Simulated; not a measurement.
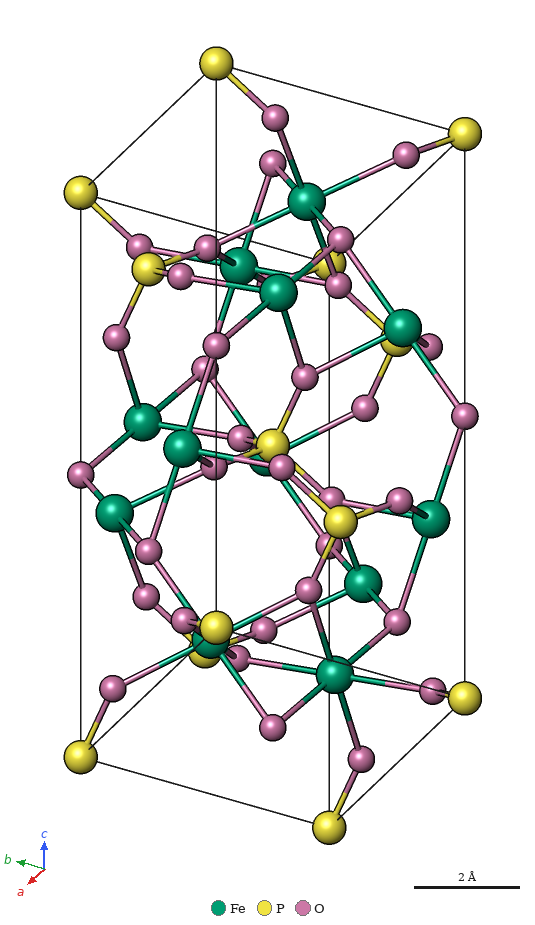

Figure: ball-and-stick view from a general direction. Lines trace the edges of the conventional unit cell. Cell: a = 5.435 Å, b = 5.435 Å, c = 12.687 Å, α = 90.00°, β = 90.00°, γ = 90.00°.

Its composition is Fe₂PO₅. Space group I4_1/amd (No. 141), lattice body-centred tetragonal. Content of the cell: 8 Fe, 4 P, 20 O (Z = 4). Fe is coordinated by six O in a distorted octahedral arrangement at about 2.1 Å. The neighbours of P are four O in a tetrahedral arrangement at about 1.5 Å. O takes two kinds of site: 16h with two Fe and one P (about 2.1 Å to Fe, 1.5 Å to P); 4b with four Fe at about 2.1 Å. Some metal-metal contacts may not be counted. The bonds build a three-dimensional framework.

Where the cell comes from: a measured structure from the Crystallography Open Database, scaled to 104.4 % of the listed volume. No relaxation was applied. An electronic-structure calculation with the program was run on it.

At this level of theory the cell isn't at rest (force components up to 0.9 eV/Å), so its distances can differ from those at equilibrium, the more so the softer the solid.
